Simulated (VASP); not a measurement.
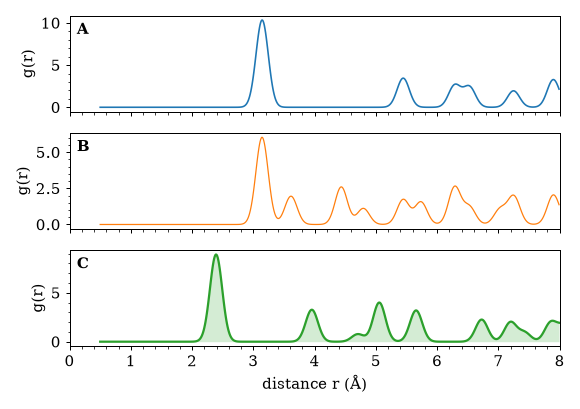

Element-resolved g(r), computed from the atomic positions of WS2, each distance broadened by a Gaussian of σ = 0.10 Å. Structure used: the geometry relaxed with VASP 6.6.1, VASP Kohn-Sham DFT of a periodic cell, PBEsol, VASP PAW PBE potentials, recommended.

```cif
data_structure
_symmetry_space_group_name_H-M 'P 1'
_symmetry_Int_Tables_number 1
_cell_length_a 3.1461
_cell_length_b 3.1461
_cell_length_c 12.5481
_cell_angle_alpha 90.000
_cell_angle_beta 90.000
_cell_angle_gamma 120.000
_cell_volume 107.56
loop_
_atom_site_label
_atom_site_type_symbol
_atom_site_fract_x
_atom_site_fract_y
_atom_site_fract_z
_atom_site_occupancy
W1 W 0.66667 0.33333 0.75000 1
W2 W 0.33333 0.66667 0.25000 1
S1 S 0.66667 0.33333 0.37503 1
S2 S 0.33333 0.66667 0.87503 1
S3 S 0.66667 0.33333 0.12497 1
S4 S 0.33333 0.66667 0.62497 1
```

### Which pair of elements belongs to which panel?

panel A is W–W (first distance 3.15 Å); panel B is S–S (first distance 3.14–3.15 Å); panel C is W–S (first distance 2.40 Å).

### Tabulate the first and second shells, merging distances less than 0.12 Å apart and averaging over sites.

| pair | first shell (Å) | neighbours in it | second shell (Å) | neighbours in the second |
| --- | --- | --- | --- | --- |
| W–W | 3.15 | 6 W per W | 5.45 | 6 |
| S–S | 3.14–3.15 | 7 S per S | 3.62 | 3 |
| W–S | 2.40 | 6 S per W | 3.96 | 6 |

Cost: the PBEsol cell relaxation behind this (6 atoms in its input) took 4.8 min of wall time on 2 MPI ranks of Intel Xeon Platinum 8488C (Sapphire Rapids). Command: `mpirun -np 2 vasp_std > vasp.out`. The host was shared, so the time is rough.
